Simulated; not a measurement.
# ScTaPb2O6: geometry relaxation (part 2 of 2)

The same run, continued: ScTaPb2O6 (Fm-3m, 10 atoms in the cell); DFT, PBE, plane waves, PAW, no spin polarisation; cutoff 420 eV, 4×4×4 k-mesh, Gaussian smearing of 0.02 eV. The structure derives from a Materials Project entry. The settings are looser than a standard set-up, so the numbers are not reference values.

Geometry of the input (Å; fractional positions):
```
0.0000  4.1074  4.1074
4.1074  0.0000  4.1074
4.1074  4.1074  0.0000
Sc 0.0000  0.0000  0.0000
Ta 0.5000  0.5000  0.5000
Pb 0.2500  0.2500  0.2500
Pb 0.7500  0.7500  0.7500
O  0.2565  0.2565  0.7435
O  0.7435  0.7435  0.2565
O  0.7435  0.2565  0.7435
O  0.2565  0.7435  0.2565
O  0.2565  0.7435  0.7435
O  0.7435  0.2565  0.2565
```

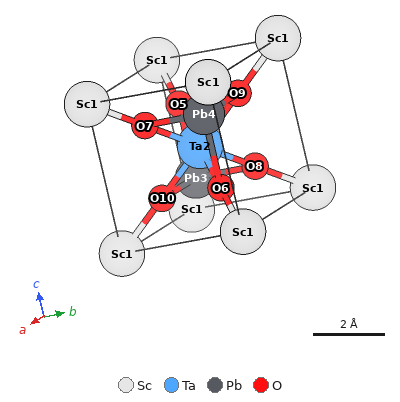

Fig. 1: The geometry at step 2 of the log (ball-and-stick view of the cell of the calculation, seen slightly off an axis; atoms are numbered from 1 in the order of the input).

### Output, continued
```
relax step   4: F+E_penalty+E_count = -39294.07479615 eV  Δ(F+E_penalty+E_count) = +2.174e-3 eV  max|allowed force component| = 4.597e-3 eV/Å  Δτ_max = 0.0000 Å  P = -0.032 GPa  Ω = 137.639 Å³  stress off target by 3.16e-2 GPa  SCF on the basis re-selected at this cell (its energy is not comparable with the rows above)  (6 SCF iters)
basis re-selected at this cell: Δ(F+E_penalty+E_count) = +2.174e-3 eV, ΔP = -0.038 GPa vs the last step (what re-selecting the basis moved, of the pressure what is left beyond the Pulay correction that the steps carried, after the strain that the cell walked since its last selection, with what the two solves' SCF thresholds leave and, on support functions, any second-order correction that the steps lacked; it is no measure of the basis error at this ecutwfc). This SCF's stress stands 3.16e-2 GPa from its target on what of the cell is left free (relax.cell.stress_tol is 5.00e-2 GPa) and its largest allowed force component is 4.60e-3 eV/Å (relax.f_tol is 5.00e-3 eV/Å): within both
SCF converged after 6 iterations
Free energy (F): -39294.074796 eV
Harris-Foulkes:  -39294.074796 eV  (|F-HF|=2.91e-11)
Internal energy: -39294.074796 eV  (E = F + TS)
E sigma→0 (E₀):  -39294.074796 eV
Fermi energy:    10.969730 eV
--- Per-component energies (eV) ---
  E_band       = -346.374767
  E_kinetic    = 2246.517663
  E_local      = -5160.945996  (includes V_loc(G=0)·N_el)
  E_nonlocal   = 1079.771446
  E_hartree    = 1875.339431
  E_xc         = -1210.675981
  E_vxc        = -1167.000471  (∫ρ·V_xc dr)
  E_paw        = -31101.394835  (= ΣΔE_a)
  E_vpaw       = -1095.410932  (= ΣTr[D̂ρ^β])
  E_aug_tail   = 0.014686  (compensation charges beyond the density's cutoff)
  E_ewald      = -7022.701210
  E_smearing   = -0.000000  (= −TS)
  E_closure    = 0.000000  (closes the sum)
  Σ components = -39294.074796   (vs F -39294.074796, Δ=0.00e0)
--- Forces (eV/Å), atoms counted from 1 ---
  atom   1  Sc    -0.00000000     0.00000000    -0.00000000
  atom   2  Ta     0.00000000     0.00000000    -0.00000000
  atom   3  Pb    -0.00000000     0.00000000     0.00000000
  atom   4  Pb     0.00000000     0.00000000    -0.00000000
  atom   5  O     -0.00000000     0.00000000    -0.00459697
  atom   6  O      0.00000000    -0.00000000     0.00459697
  atom   7  O      0.00000000     0.00459697     0.00000000
  atom   8  O     -0.00000000    -0.00459697    -0.00000000
  atom   9  O      0.00459697    -0.00000000     0.00000000
  atom  10  O     -0.00459697    -0.00000000    -0.00000000
  max |Σ_I F_I| component: 7.81e-18 eV/Å
--- Stress (GPa, compression-positive) ---
       -0.031561       0.000000       0.000000
        0.000000      -0.031561      -0.000000
        0.000000      -0.000000      -0.031561
  P = ⅓ Tr σ = -0.0316 GPa (-0.316 kbar)
--- Band table (eV; the first three rows and the last of 8) ---
  k-point 0: bands = ["-57.5632", "-37.5526", "-24.1458", "-24.1458", "-24.1458", "-16.2886", "-16.2886", "-16.2886", "-7.5827", "-6.8249", "-6.8249", "-6.4924", "-6.4924", "-6.4924", "-5.9716", "-5.9716", "-5.9716", "-5.9410", "-5.9410", "-5.8380", "-5.8380", "-5.4626", "-5.4626", "-5.4626", "3.5812", "3.8945", "4.9393", "4.9393", "4.9393", "5.3202", "5.7336", "5.7336", "6.7237", "6.7237", "6.7237", "8.6361", "8.6361", "8.6361", "9.0966", "9.0966", "9.0966", "9.6337", "9.6337", "9.6337", "12.9661", "12.9661", "12.9661", "15.4960", "15.4960", "15.4960", "16.2543", "16.2543", "16.3116", "16.3116"]
  k-point 1: bands = ["-57.5631", "-37.5525", "-24.1460", "-24.1457", "-24.1457", "-16.2904", "-16.2893", "-16.2893", "-7.3977", "-6.7418", "-6.7418", "-6.5464", "-6.4611", "-6.4611", "-5.9816", "-5.9816", "-5.9727", "-5.9565", "-5.9565", "-5.8525", "-5.8525", "-5.6417", "-5.5787", "-5.5787", "3.0479", "3.1904", "5.2754", "5.2754", "5.6945", "5.9486", "5.9486", "6.5172", "6.7811", "6.7811", "7.1560", "8.1746", "8.1746", "8.7641", "8.7854", "8.7854", "8.7995", "9.4004", "9.4004", "9.4804", "13.2980", "13.5207", "13.5207", "14.2886", "15.1145", "15.2464", "15.2464", "15.7996", "15.7996", "15.9746"]
  k-point 2: bands = ["-57.5631", "-37.5525", "-24.1461", "-24.1457", "-24.1457", "-16.2922", "-16.2900", "-16.2900", "-7.1224", "-6.6732", "-6.6456", "-6.6456", "-6.4169", "-6.4169", "-5.9925", "-5.9925", "-5.9914", "-5.9914", "-5.9132", "-5.8988", "-5.8375", "-5.8375", "-5.7296", "-5.7296", "2.6922", "2.8385", "5.7593", "5.7593", "6.3582", "6.4196", "6.4196", "6.5434", "6.5434", "7.0114", "7.5286", "7.5286", "7.9662", "8.8101", "8.8152", "8.8152", "8.9604", "8.9604", "9.0156", "9.2033", "12.8473", "13.1338", "14.2275", "14.2275", "14.9730", "15.0744", "15.0744", "15.3075", "15.3461", "15.3461"]
  k-point 7: bands = ["-57.5631", "-37.5525", "-24.1461", "-24.1461", "-24.1458", "-16.2905", "-16.2893", "-16.2893", "-7.1972", "-7.0010", "-6.5822", "-6.2861", "-6.2484", "-6.2484", "-6.0108", "-6.0108", "-5.9964", "-5.9964", "-5.9843", "-5.9822", "-5.8495", "-5.8441", "-5.7919", "-5.7919", "2.5311", "2.5311", "5.3893", "5.6981", "6.2271", "6.6777", "6.7726", "6.7726", "7.1024", "7.7080", "7.7080", "7.8657", "7.8995", "7.9511", "8.5651", "8.5651", "8.9942", "8.9942", "9.2580", "9.2580", "13.2919", "13.4490", "14.0933", "14.0933", "14.6190", "14.6473", "14.6680", "14.6680", "15.2118", "15.5727"]
--- Relaxed structure (3 steps of the walk, 3 accepted, 1 SCFs on fresh bases) ---
  F+E_penalty+E_count = -39294.07479615 eV   max|allowed force component| = 4.597e-3 eV/Å   (the final SCF, on the basis selected at the relaxed cell)
  cell:  # Å, volume = 137.6388 Å³
    - [-1.75153413630786e-35, 4.0979845376240664, 4.0979845376240664]
    - [4.0979845376240664, 1.9107645123358462e-35, 4.0979845376240664]
    - [4.0979845376240664, 4.0979845376240664, -1.1942278202099039e-34]
  atoms:
    - { symbol: Sc, position: [3.6790011881680557e-20, -1.534291975334664e-20, -5.4442618479617505e-21] }
    - { symbol: Ta, position: [0.49999999999999994, 0.49999999999999994, 0.49999999999999994] }
    - { symbol: Pb, position: [0.24999999999999997, 0.24999999999999997, 0.24999999999999997] }
    - { symbol: Pb, position: [0.75, 0.75, 0.75] }
    - { symbol: O, position: [0.2562113576609455, 0.2562113576609455, 0.7437886423390544] }
    - { symbol: O, position: [0.7437886423390545, 0.7437886423390545, 0.2562113576609454] }
    - { symbol: O, position: [0.7437886423390545, 0.2562113576609454, 0.7437886423390545] }
    - { symbol: O, position: [0.2562113576609455, 0.7437886423390544, 0.25621135766094555] }
    - { symbol: O, position: [0.2562113576609454, 0.7437886423390545, 0.7437886423390545] }
    - { symbol: O, position: [0.7437886423390544, 0.2562113576609455, 0.25621135766094555] }
```

### Trajectory as extended XYZ (Å, eV, eV/Å), 4 frames, from step=1 to step=4
```
10
Lattice="0.0000 4.1074 4.1074 4.1074 0.0000 4.1074 4.1074 4.1074 0.0000" Properties=species:S:1:pos:R:3:forces:R:3 step=1 energy=-39294.07027 pressure_GPa=-1.01
Sc    0.0000    0.0000    0.0000    0.0000   0.0000   0.0000
Ta    4.1074    4.1074    4.1074    0.0000   0.0000   0.0000
Pb    2.0537    2.0537    2.0537    0.0000   0.0000   0.0000
Pb    6.1611    6.1611    6.1611    0.0000   0.0000   0.0000
O     4.1074    4.1074    2.1075    0.0000   0.0000  -0.0574
O     4.1074    4.1074    6.1073    0.0000   0.0000   0.0574
O     4.1074    6.1073    4.1074    0.0000   0.0574   0.0000
O     4.1074    2.1075    4.1074    0.0000  -0.0574   0.0000
O     6.1073    4.1074    4.1074    0.0574   0.0000   0.0000
O     2.1075    4.1074    4.1074   -0.0574   0.0000   0.0000
10
Lattice="0.0000 4.0955 4.0955 4.0955 0.0000 4.0955 4.0955 4.0955 0.0000" Properties=species:S:1:pos:R:3:forces:R:3 step=2 energy=-39294.07758 pressure_GPa=0.32
Sc    0.0000    0.0000    0.0000    0.0000   0.0000   0.0000
Ta    4.0955    4.0955    4.0955    0.0000   0.0000   0.0000
Pb    2.0477    2.0477    2.0477    0.0000   0.0000   0.0000
Pb    6.1432    6.1432    6.1432    0.0000   0.0000   0.0000
O     4.0955    4.0955    2.0985    0.0000   0.0000  -0.0156
O     4.0955    4.0955    6.0924    0.0000   0.0000   0.0156
O     4.0955    6.0924    4.0955    0.0000   0.0156   0.0000
O     4.0955    2.0985    4.0955    0.0000  -0.0156   0.0000
O     6.0924    4.0955    4.0955    0.0156   0.0000   0.0000
O     2.0985    4.0955    4.0955   -0.0156   0.0000   0.0000
10
Lattice="0.0000 4.0980 4.0980 4.0980 0.0000 4.0980 4.0980 4.0980 0.0000" Properties=species:S:1:pos:R:3:forces:R:3 step=3 energy=-39294.07697 pressure_GPa=0.01
Sc    0.0000    0.0000    0.0000    0.0000   0.0000   0.0000
Ta    4.0980    4.0980    4.0980    0.0000   0.0000   0.0000
Pb    2.0490    2.0490    2.0490    0.0000   0.0000   0.0000
Pb    6.1470    6.1470    6.1470    0.0000   0.0000   0.0000
O     4.0980    4.0980    2.0999    0.0000   0.0000  -0.0046
O     4.0980    4.0980    6.0961    0.0000   0.0000   0.0046
O     4.0980    6.0961    4.0980    0.0000   0.0046   0.0000
O     4.0980    2.0999    4.0980    0.0000  -0.0046   0.0000
O     6.0961    4.0980    4.0980    0.0046   0.0000   0.0000
O     2.0999    4.0980    4.0980   -0.0046   0.0000   0.0000
10
Lattice="0.0000 4.0980 4.0980 4.0980 0.0000 4.0980 4.0980 4.0980 0.0000" Properties=species:S:1:pos:R:3:forces:R:3 step=4 energy=-39294.07480 pressure_GPa=-0.03
Sc    0.0000    0.0000    0.0000    0.0000   0.0000   0.0000
Ta    4.0980    4.0980    4.0980    0.0000   0.0000   0.0000
Pb    2.0490    2.0490    2.0490    0.0000   0.0000   0.0000
Pb    6.1470    6.1470    6.1470    0.0000   0.0000   0.0000
O     4.0980    4.0980    2.0999    0.0000   0.0000  -0.0046
O     4.0980    4.0980    6.0961    0.0000   0.0000   0.0046
O     4.0980    6.0961    4.0980    0.0000   0.0046   0.0000
O     4.0980    2.0999    4.0980    0.0000  -0.0046   0.0000
O     6.0961    4.0980    4.0980    0.0046   0.0000   0.0000
O     2.0999    4.0980    4.0980   -0.0046   0.0000   0.0000
```

### Results in brief

| quantity | value |
| --- | --- |
| outcome | converged |
| space group (tolerance 0.01 Å) | Fm-3m (225) |
| electrons treated | 88 |
| free energy | −39294.0748 eV |
| Fermi energy | 10.970 eV |
| gap on the k-point mesh | 2.60 eV |
| pressure | −0.03 GPa |
| final volume | 137.64 Å³ |
| largest force (length of the vector) at the end | 0.005 eV/Å |
| final cell | a = 5.795 Å, b = 5.795 Å, c = 5.795 Å, α = 60.00°, β = 60.00°, γ = 60.00° |
| hardware | 1 thread of Arm Neoverse V1, 24 GiB of memory available, shared host |
| wall time | 18 s |
| peak memory | 0.44 GiB |

### Remarks

These settings are looser than, or depart from, a standard set-up, so the numbers are not reference values for this system. Spin–orbit coupling is left out, which matters for Pb and Ta.
